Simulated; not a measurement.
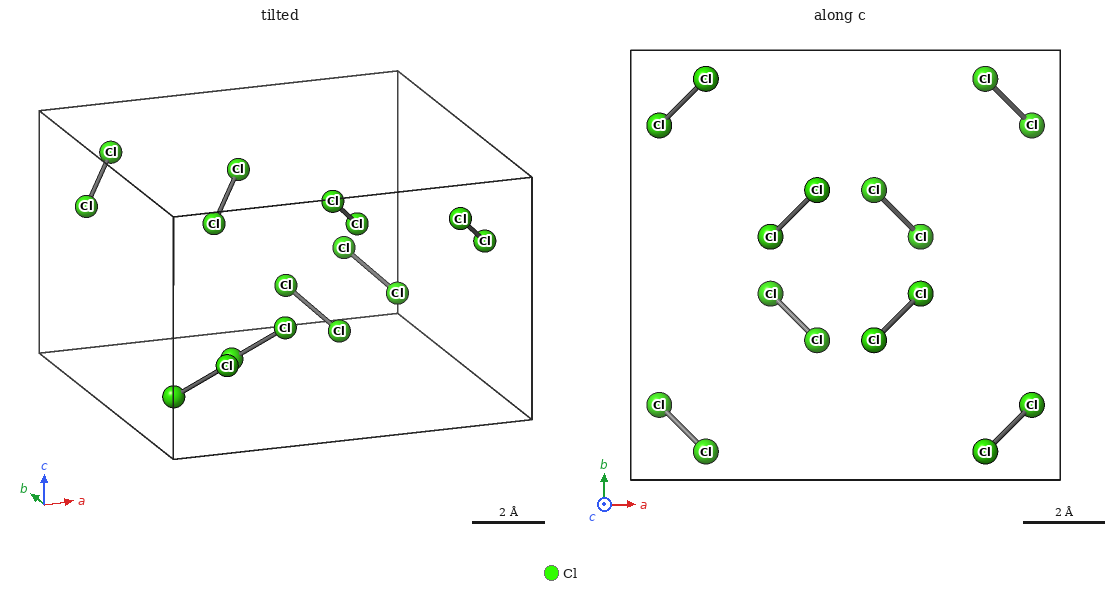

Structure drawing (ball-and-stick), viewed slightly off an axis and along the c axis. Thin lines show the conventional unit cell, with boundary atoms drawn in all their periodic places.

Cell constants: a = 10.701 Å, b = 10.701 Å, c = 7.095 Å, α = 90.00°, β = 90.00°, γ = 90.00°.

Connected in the drawing: Cl–Cl up to 2.37 Å (cut-off distances).

> How many atoms does the cell contain?

16 (chlorine), counting shared atoms by their share.

> Give the space group.

P4_2/ncm (No. 138), with Cl on 16j.

> How is Cl coordinated?

Each Cl has one Cl at about 2.0 Å.

> What extended units do the bonds make?

The bonds build separate Cl2 groups.

The structure was taken from a structure as deposited in the Crystallography Open Database. The geometry comes from a coarse first relaxation with DFT r2SCAN, scalar-relativistic, plane waves, PAW.

Time and hardware: the r2SCAN cell relaxation behind this (16 atoms in its input) took 7.8 min of wall time on one thread (processor not recorded). The program was a development build.
